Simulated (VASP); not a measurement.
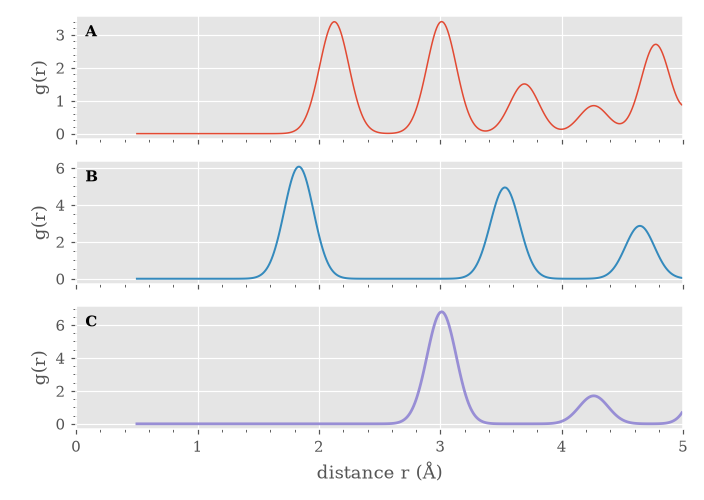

Element-resolved g(r), computed from the atomic positions of VH₂, each distance broadened by a Gaussian of σ = 0.12 Å. Basis of the simulation: an entry of the Crystallography Open Database, as set up for an electronic-structure calculation.

```
V H
1.0
     4.27100    0.00000    0.00000
     0.00000    4.27100    0.00000
     0.00000    0.00000    4.27100
V H
4 8
Cartesian
  0.0000 0.0000 0.0000
  0.0000 2.1355 2.1355
  2.1355 0.0000 2.1355
  2.1355 2.1355 0.0000
  1.0677 1.0677 3.2032
  1.0677 3.2032 3.2032
  1.0677 3.2032 1.0677
  1.0677 1.0677 1.0677
  3.2032 1.0677 1.0677
  3.2032 3.2032 1.0677
  3.2032 3.2032 3.2032
  3.2032 1.0677 3.2032
```

The panels are unlabelled. Name the pair for each.

panel A is H–H (first distance 2.14 Å); panel B is V–H (first distance 1.85 Å); panel C is V–V (first distance 3.02 Å).

Tabulate the first and second shells, merging distances less than 0.12 Å apart and averaging over sites.

```tsv
pair	first shell (Å)	neighbours in it	second shell (Å)	neighbours in the second
H–H	2.14	6 H per H	3.02	12
V–H	1.85	8 H per V	3.54	24
V–V	3.02	12 V per V	4.27	6
```

Timing: the PBE single point behind this (3 atoms in its input) took 30 s (wall time) on one MPI rank of Intel Xeon Platinum 8559C (Emerald Rapids). Command: `mpirun -np 1 vasp_std > vasp.out`. The host was shared with other jobs.
